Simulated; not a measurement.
**Run report: SnPt$_{3}$, phonon calculation**

- system: SnPt$_{3}$ (Pm-3m, 4 atoms in the cell)
- method: DFT LDA, scalar-relativistic, plane waves, PAW, no spin polarisation

The structure derives from an entry of the Crystallography Open Database. It belongs to a series of runs on one base structure; here: phonons at rest. Figures and captions count atoms from 1; the log counts them from 0 in places.

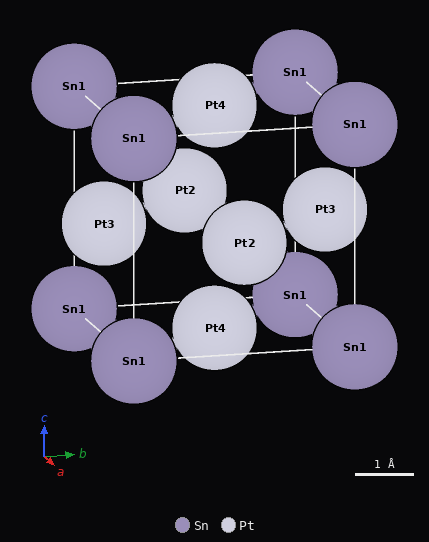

**Figure 1.** The structure as given in the input (spheres-only view of the cell of the calculation, seen slightly off an axis; atoms are numbered from 1 in the order of the input). An atom can appear more than once, as a periodic image.

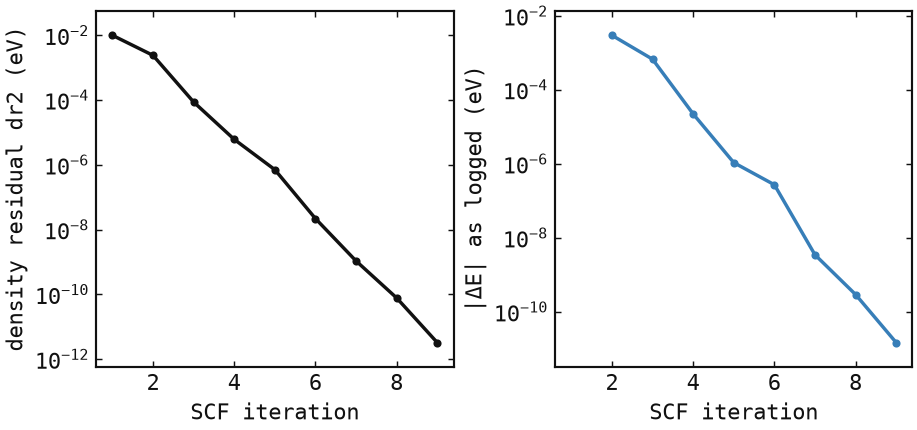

**Figure 2.** Convergence of the self-consistent field: density residual dr2 and size of the energy change against the SCF iteration. The residual falls at every step.

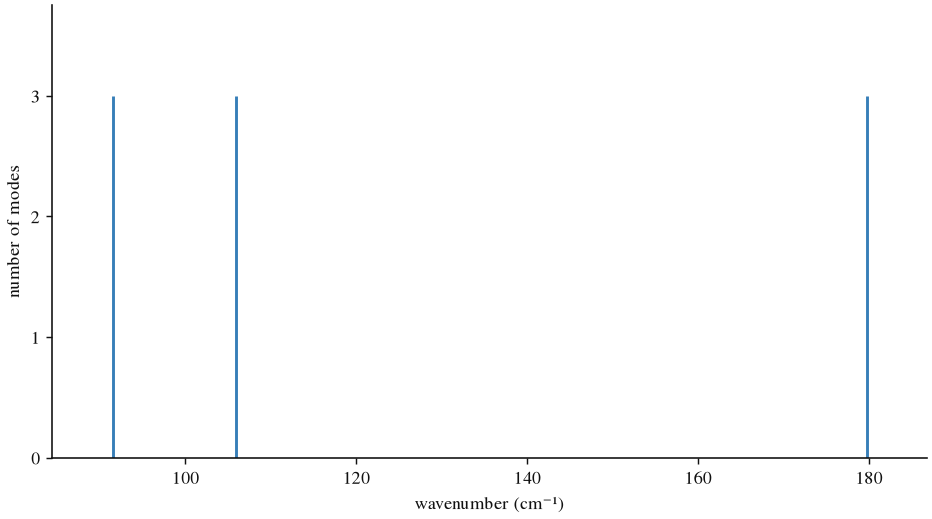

**Figure 3.** Optical phonons at the zone centre (no LO–TO term); neighbouring modes closer than 3 cm⁻¹ are counted in one stick. 9 modes from 92 to 180 cm⁻¹, none imaginary.

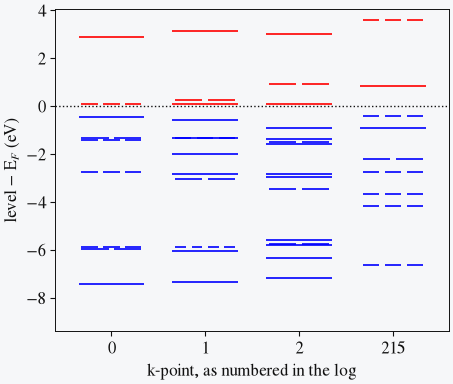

**Figure 4.** Kohn–Sham levels near the Fermi level (dotted) at the few k-points that the log prints; levels within 0.02 eV of each other stand side by side. The system is metallic on the full mesh.

These pictures come from the run below.

Input file:
```yaml
crystal:
  lattice:
    - [3.9803788617, 0.0, 0.0]
    - [0.0, 3.9803788617, 0.0]
    - [0.0, 0.0, 3.9803788617]
  atoms:
    - { symbol: Sn, position: [0.0, 0.0, 0.0] }
    - { symbol: Pt, position: [0.0, 0.5, 0.5] }
    - { symbol: Pt, position: [0.5, 0.0, 0.5] }
    - { symbol: Pt, position: [0.5, 0.5, 0.0] }
basis:
  ecutwfc: 420
kpoints:
  mp_grid: { grid: [10, 10, 10] }
hamiltonian:
  xc: lda
scf:
  occupations: { method: fermi_dirac, width: 0.15 }
output:
  eigenvalues: true
phonons:
  method: dfpt
  eigenvectors: true
```

Command:
```bash
dft run input.yaml --threads 1 --pin off --max-ram 3072MiB --backend cpu --events-out ev --progress --plain --runs-dir out
```

What the program printed:
```
band count auto-derived: 42 (N_el = 68.0; filled up to band 34; 41 by the electrons, moments and atoms)
zone centre: on kpoints.mp_grid the ground state, and the responses unless they are solved on pairs of k-points, stand on 216 of the mesh's 1000 k-points, reduced under 8 symmetry operations, with k and −k counted as one. Each operation leaves every solved displacement unchanged or reverses it
Engine: dft, aarch64-unknown-linux-gnu
Pseudopotentials: kind: paw
Pseudopotential: Sn, paw, valence charge 14, recommended cutoff 420 eV (normal), Sn.paw
Pseudopotential: Pt, paw, valence charge 18, recommended cutoff 420 eV (normal), Pt.paw
Functional definition: SPW92
  exchange = slater_x
  correlation = pw_c
Crystal: 4 atoms, lattice volume = 63.063 Å³
Basis set: ecut = 420 eV, 1237 PW (Γ), exchange–correlation on 54×54×54 points (8 copies of the dense FFT grid, shifted against one another)
Bands: 42, of which v1, the nominal top of the filled ones, is band 34 counted from 1 (33 counted from 0)
Symmetry: 48 space group operations
k-points: 216 of 1000 (irreducible under 8 space group operations)
Non-local potential: Sn, projectors of the file, l = 0: 2, l = 1: 2, l = 2: 2, l = 3: 2
Non-local potential: Pt, projectors of the file, l = 0: 3, l = 1: 2, l = 2: 2, l = 3: 1
PAW form: soft (Blöchl's): semilocal exchange-correlation on the pseudo side does not see the compensation charge
PAW frozen core: Sn, regenerated for the run's functional, and the local potential with it (the file was generated under x = pbe(κ = 0.804, μ = 0.2195149727645171), c = pbe(β = 0.06672455060314922))
PAW frozen core: Pt, regenerated for the run's functional, and the local potential with it (the file was generated under x = pbe(κ = 0.804, μ = 0.2195149727645171), c = pbe(β = 0.06672455060314922))
PAW one-centre angular grid: Sn, 590 points (default); XC on 64 Gauss nodes
PAW one-centre angular grid: Pt, 590 points (default); XC on 64 Gauss nodes
Initial density: superposition of atomic densities (neutral atoms: chi_scale 0, normalization atom), corrected by the library's trained network
Initial wavefunctions: pseudopotential atomic-orbital guess
Functional: x = slater, c = lda
SCF iter   1: F=—  HF=-42616.100614 eV  |F-HF|=—  |Δ(HF+E_count)|=         —  Δρ=6.78e-3  dr2=9.96e-3  ethr=1.77e-3  ⟨swp⟩=6.0  Hψ=34638  notcnv=0  defer=5
preconditioner: auto → Kerker (q_TF=auto, 2.763 Å⁻¹)  [metal: Δε(μ)=0.142 eV  Ē_g=13.567 eV  σ=0.150 eV  W_gap=0.23  n_scr=26 (ndim 8)  ℏωp=31.0 eV  f_vac=0.000  D(μ)=1.20/eV (n_scr^D=6)]
SCF iter   2: F=—  HF=-42616.097657 eV  |F-HF|=—  |Δ(HF+E_count)|=   2.96e-3  Δρ=3.45e-3  dr2=2.39e-3  ethr=1.46e-5  ⟨swp⟩=2.0  Hψ=12399  notcnv=0  defer=5
SCF iter   3: F=—  HF=-42616.096988 eV  |F-HF|=—  |Δ(HF+E_count)|=   6.69e-4  Δρ=5.82e-4  dr2=8.67e-5  ethr=3.52e-6  ⟨swp⟩=2.4  Hψ=12712  notcnv=0  defer=5
SCF iter   4: F=—  HF=-42616.096966 eV  |F-HF|=—  |Δ(HF+E_count)|=   2.22e-5  Δρ=8.49e-5  dr2=6.08e-6  ethr=1.27e-7  ⟨swp⟩=2.5  Hψ=15049  notcnv=0  defer=5
SCF iter   5: F=—  HF=-42616.096967 eV  |F-HF|=—  |Δ(HF+E_count)|=   1.07e-6  Δρ=2.68e-5  dr2=7.05e-7  ethr=8.95e-9  ⟨swp⟩=2.1  Hψ=10687  notcnv=0  defer=5
SCF iter   6: F=—  HF=-42616.096967 eV  |F-HF|=—  |Δ(HF+E_count)|=   2.70e-7  Δρ=5.31e-6  dr2=2.18e-8  ethr=1.04e-9  ⟨swp⟩=2.0  Hψ=12069  notcnv=0  defer=5
SCF iter   7: F=—  HF=-42616.096967 eV  |F-HF|=—  |Δ(HF+E_count)|=   3.45e-9  Δρ=1.03e-6  dr2=1.07e-9  ethr=3.21e-11  ⟨swp⟩=2.0  Hψ=11990  notcnv=0  defer=5
SCF iter   8: F=—  HF=-42616.096967 eV  |F-HF|=—  |Δ(HF+E_count)|=  2.91e-10  Δρ=2.25e-7  dr2=7.71e-11  ethr=1.57e-12  ⟨swp⟩=2.6  Hψ=13274  notcnv=0  defer=5
SCF iter   9: F=-42616.096967 eV  HF=-42616.096967 eV  |F-HF|=7.28e-12  |Δ(HF+E_count)|=  1.46e-11  Δρ=6.11e-8  dr2=3.22e-12  ethr=1.00e-12  ⟨swp⟩=8.7  Hψ=42020  notcnv=0
SCF 1 converged in 9 iterations: F = -42616.096967 eV  dr2 = 3.22e-12
  greatest PAW one-centre occupation: 1.000 electrons in one spin orbital (limit 2), on the Pt atom at site 3 (counted from 0), in its partial waves of l = 0
DFPT response loops at Γ: preconditioner auto → Kerker (q_TF=auto, 2.763 Å⁻¹) (partly filled bands, converged f_vac=0.000); β = 1.00, the filter's whole step (`scf.mixing.beta` (0.50) is not read by the response loops under this deck's `scf.mixing.preconditioner`; to damp them name `kerker` or `kerker_dos`, under which they read `scf.mixing.beta`, and type it under 1.00, their step now; both keys bind the ground state too); Broyden in place of MSR1
SCF converged after 9 iterations
Free energy (F): -42616.096967 eV
Harris-Foulkes:  -42616.096967 eV  (|F-HF|=7.28e-12)
Internal energy: -42616.002877 eV  (E = F + TS)
E sigma→0 (E₀):  -42616.049922 eV
Entropy (-TS):   -0.094090 eV (-23.522 meV/atom)
Fermi energy:    21.853427 eV
--- Per-component energies (eV) ---
  E_band       = -419.587641
  E_kinetic    = 2113.308905
  E_local      = -5119.030292  (includes V_loc(G=0)·N_el)
  E_nonlocal   = 595.398728
  E_hartree    = 2125.121606
  E_xc         = -1162.632262
  E_vxc        = -1010.514528  (∫ρ·V_xc dr)
  E_paw        = -31534.071589  (= ΣΔE_a)
  E_vpaw       = -1248.994131  (= ΣTr[D̂ρ^β])
  E_aug_tail   = 0.000516  (compensation charges beyond the density's cutoff)
  E_ewald      = -9635.914995
  E_core_change = 1.816507  (= ΣΔE_core)
  E_smearing   = -0.094090  (= −TS)
  E_closure    = 0.000000  (closes the sum)
  Σ components = -42616.096967   (vs F -42616.096967, Δ=0.00e0)
--- Band table (eV; the first three rows and the last of 216) ---
  k-point 0: bands = ["-76.8567", "-76.8299", "-76.8299", "-31.1367", "-31.1367", "-31.1367", "-30.9936", "-30.9936", "-30.9936", "-30.8495", "-30.8495", "-30.8495", "-0.1367", "-0.1367", "-0.1206", "-0.1206", "-0.1206", "9.5307", "14.4256", "15.8898", "15.8898", "15.9547", "15.9547", "15.9547", "19.0907", "19.0907", "19.0907", "20.4446", "20.4446", "20.4446", "20.5173", "20.5173", "21.3807", "21.9246", "21.9246", "21.9246", "24.7266", "28.1241", "28.1241", "29.5259", "29.5259", "29.5259"]
  k-point 1: bands = ["-76.8562", "-76.8304", "-76.8299", "-31.1329", "-31.1329", "-31.1307", "-30.9946", "-30.9946", "-30.9939", "-30.8563", "-30.8524", "-30.8524", "-0.1349", "-0.1322", "-0.1203", "-0.1189", "-0.1189", "9.6458", "14.5002", "15.7980", "15.9823", "15.9897", "15.9897", "15.9898", "18.8198", "18.8198", "19.0365", "19.8539", "20.5113", "20.5347", "20.5347", "20.5424", "21.2669", "21.9250", "22.1023", "22.1023", "24.9981", "27.8324", "28.0937", "29.6193", "29.6193", "30.2066"]
  k-point 2: bands = ["-76.8545", "-76.8321", "-76.8298", "-31.1223", "-31.1223", "-31.1132", "-30.9979", "-30.9979", "-30.9946", "-30.8758", "-30.8600", "-30.8600", "-0.1303", "-0.1202", "-0.1195", "-0.1144", "-0.1144", "9.9849", "14.6652", "15.5092", "16.0587", "16.0803", "16.0803", "16.2805", "18.3857", "18.3857", "18.8914", "19.0177", "20.2591", "20.3437", "20.3437", "20.4692", "20.9584", "21.9259", "22.7945", "22.7945", "24.8521", "28.0105", "28.3432", "29.5343", "29.5343", "30.5348"]
  k-point 215: bands = ["-76.8388", "-76.8388", "-76.8388", "-31.1860", "-31.1341", "-31.1341", "-31.1341", "-30.8979", "-30.8979", "-30.8979", "-30.8381", "-30.8381", "-0.1384", "-0.1384", "-0.1384", "-0.0699", "-0.0699", "11.9293", "15.2338", "15.2338", "15.2338", "17.6868", "17.6868", "17.6868", "18.1719", "18.1719", "18.1719", "19.0947", "19.0947", "19.0947", "19.6448", "19.6448", "20.9462", "21.4606", "21.4606", "21.4606", "22.7056", "25.4688", "25.4688", "25.4688", "34.1684", "34.1684"]
--- Phonons (Γ-DFPT): 3 representative perturbations + reference, on 216 of 1000 k-points (Σ response iterations 9) ---
  k mesh reduced under 8 symmetry operations, with k and −k counted as one. Each operation leaves every solved displacement unchanged or reverses it
  ASR residual: 7.421e-4 → 0.000e0 eV/Å²; symmetrization residual: 1.526e-5 eV/Å²
  ASR residual per site (eV/Å²): 1.71e-4 7.42e-4 7.42e-4 7.42e-4
  Γ frequencies (cm⁻¹): 0.00 0.00 0.00 91.51 91.51 91.51 105.96 105.96 105.96 179.79 179.79 179.79
  non-analytic LO–TO correction: not included (Born effective charges unavailable; polar crystals: no LO–TO splitting at Γ)
```

Summary:

```json
{"quantity": "outcome", "value": "converged"}
{"quantity": "space group (tolerance 0.01 Å)", "value": "Pm-3m (221)"}
{"quantity": "electrons treated", "value": "68"}
{"quantity": "free energy", "value": "−42616.0970 eV"}
{"quantity": "Fermi energy", "value": "21.853 eV"}
{"quantity": "gap on the k-point mesh", "value": "none (metallic)"}
{"quantity": "hardware", "value": "1 thread of Arm Neoverse V1, 24 GiB of memory available, shared host"}
{"quantity": "wall time", "value": "4.8 min"}
{"quantity": "peak memory", "value": "1.8 GiB"}
```

Remarks:

Results are sensitive to the k-point mesh. Spin–orbit coupling is left out, which matters for Pt.
